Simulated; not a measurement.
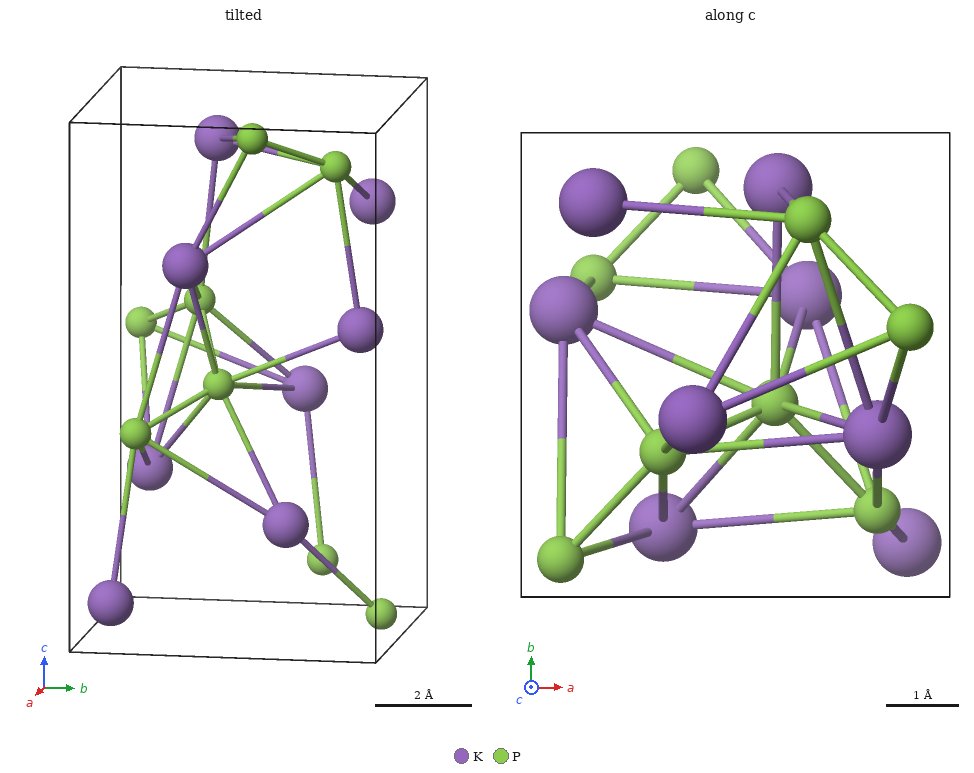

Drawn in the ball-and-stick manner and seen slightly off an axis and along the c axis. Atoms at the boundary of the conventional unit cell (the box) are drawn once for each face, edge or corner they touch.

KP, space group P2_12_12_1 (No. 19), a = 6.031 Å, b = 6.533 Å, c = 11.337 Å, α = 90.00°, β = 90.00°, γ = 90.00°. The model was built from a structure listed in the Materials Project. Earlier steps of the study may have refined or changed the cell and positions. It was run through an electronic-structure code as a DFT input.

This one geometry was computed with an electronic-structure code (DFT, plane waves, PAW) at four levels of theory: PBE0, HSE06, PBE and r2SCAN. It was relaxed beforehand with r2SCAN.

> How does the band gap change with the level of theory?

PBE: a gap of 1.09 eV, direct; r2SCAN: a gap of 1.36 eV, direct; HSE06: a gap of 1.77 eV, direct; PBE0: a gap of 2.45 eV, direct.

> Collect the results in a table.

| level | cutoff (eV) | k-mesh of the run's cell | gap (eV) | pressure (GPa) |
| --- | --- | --- | --- | --- |
| PBE0 | 420 | 4×2×2 | 2.45 | -0.1 |
| HSE06 | 420 | 4×2×2 | 1.77 | 0.0 |
| PBE | 420 | 4×4×2 | 1.09 | 0.8 |
| r2SCAN | 500 | 4×4×2 | 1.36 | 0.0 |

Gaps are taken on the k-mesh, the band path or extra points of each run.

Wall time of the runs with 16 atoms in the input: r2SCAN single point, 7.5 s; PBE band structure, 7.7 s; HSE06 single point, 57 s; PBE0 single point, 87 s. They ran on one NVIDIA H100 GPU, with 2 threads of AMD EPYC 7R13 (Zen 3). This isn't a like-for-like benchmark. The hosts were shared with other jobs. The program was a development build.
